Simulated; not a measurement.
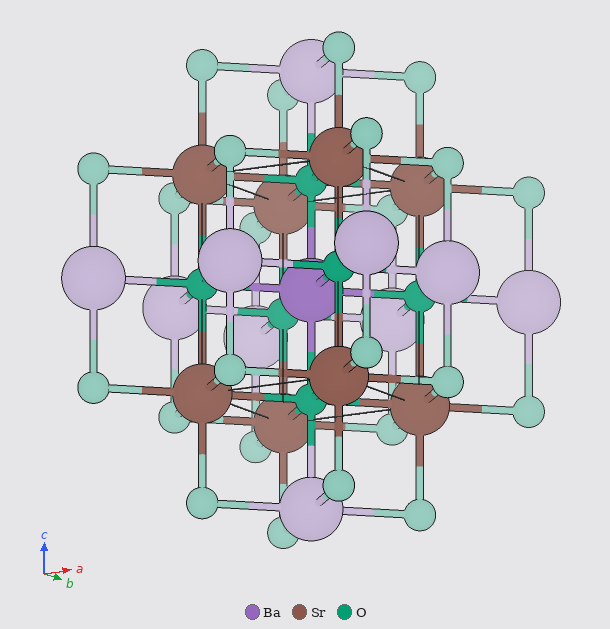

The crystal in a ball-and-stick representation, seen from a general direction. Thin lines show the conventional unit cell, with boundary atoms drawn in all their periodic places. Bonds that leave the box are completed with the atoms at their other ends, in fainter colours.

BaSrO$_{2}$, space group P4/mmm (No. 123), a = 3.82 Å, b = 3.82 Å, c = 5.40 Å, α = 90.00°, β = 90.00°, γ = 90.00°.

Calculation details: DFT PBE, scalar-relativistic, plane waves, PAW; a 420 eV plane-wave basis, an 8×8×6 sampling of the Brillouin zone, Gaussian smearing of 0.02 eV, no spin polarisation.

> What is the electronic character?

A semiconductor at this level, with a gap of 2.29 eV on the k-mesh (the true edges may lie between mesh points, so the gap can be somewhat smaller).

Starting structure: a structure listed in the Materials Project. The structure drawn was relaxed with the program, DFT PBE, scalar-relativistic, plane waves, PAW.

Time and hardware: a run of the PBE cell relaxation behind this (4 atoms in its input) took 49 s of wall time on one thread of Arm Neoverse V1. Command: `dft run input.yaml --threads 1 --pin off --max-ram 2560MiB --backend cpu --events-out ev --progress --plain --runs-dir out`. The host was shared, and the program was a development build.
